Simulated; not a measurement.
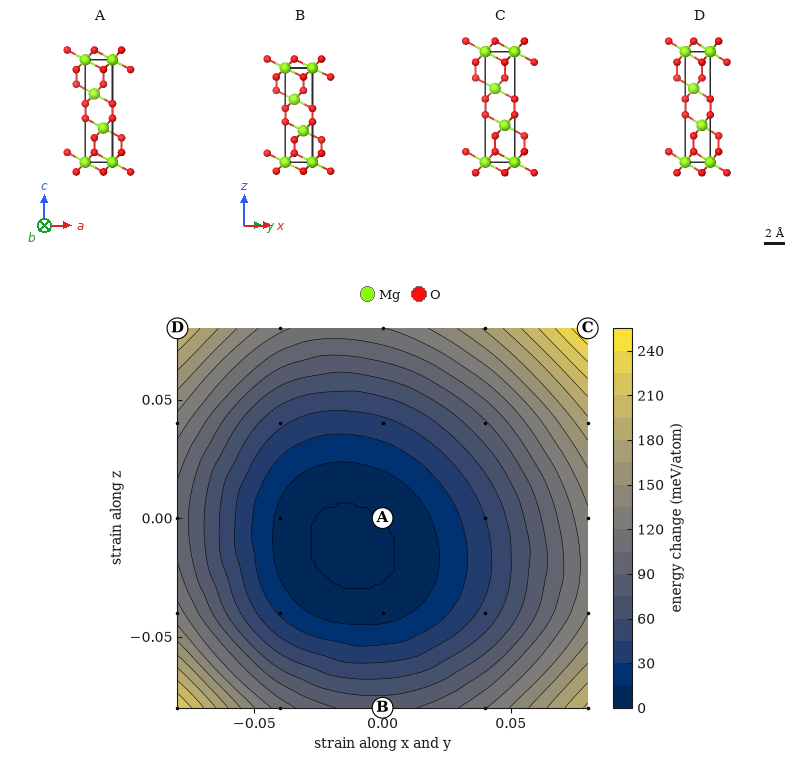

A crystal of MgO2 (R-3m): the cell is strained equally along x and y and separately along z, with the atoms kept at their fractional coordinates. x, y and z are the Cartesian axes of the input. The map is interpolated between the computed points (dots). The lettered frames are marked on it. A ball-and-stick model of the conventional cell (3 times the calculation's cell), repeated 1 × 1 × 1 with one cell outlined, seen along the b axis. Lengths and directions refer to the drawn axes.

Theory: DFT PBEsol, scalar-relativistic, plane waves, PAW. Settings: plane-wave cutoff 420 eV; k-point mesh 12 × 12 × 12; occupations gaussian; smearing width 0.05 eV; no spin polarisation. Energies (free energies at the smearing named) are counted from the cell as listed in its source, which wasn't relaxed.

Question: What does the map show?

Answer: In pairs of (strain along x and y; strain along z): the lowest computed point lies at (0.000, 0.000) (0.0 meV/atom), the highest at (0.080, 0.080) (253.8 meV/atom).  Over the ranges scanned the energy rises by about as much along both axes. The pressure runs from −21.5 GPa at (0.080, 0.080) to 46.6 GPa at (−0.080, −0.080). The frames lie at A (0.000, 0.000): 0.0 meV/atom, B (0.000, −0.080): 85.3 meV/atom, C (0.080, 0.080): 253.8 meV/atom, D (−0.080, 0.080): 197.5 meV/atom.

Timing: 25 of the runs behind this (PBEsol single point; inputs of 3 atoms) needed 1.9 to 3.6 s of wall time each (median 2.2 s), on one thread of Intel Xeon at 2.7 GHz (where recorded). Launch command of the longest: `dft run input.yaml --threads 1 --pin off --max-ram 2560MiB --backend cpu --events-out ev --progress --plain --runs-dir out`. Some hosts were shared, and the program was a development build.
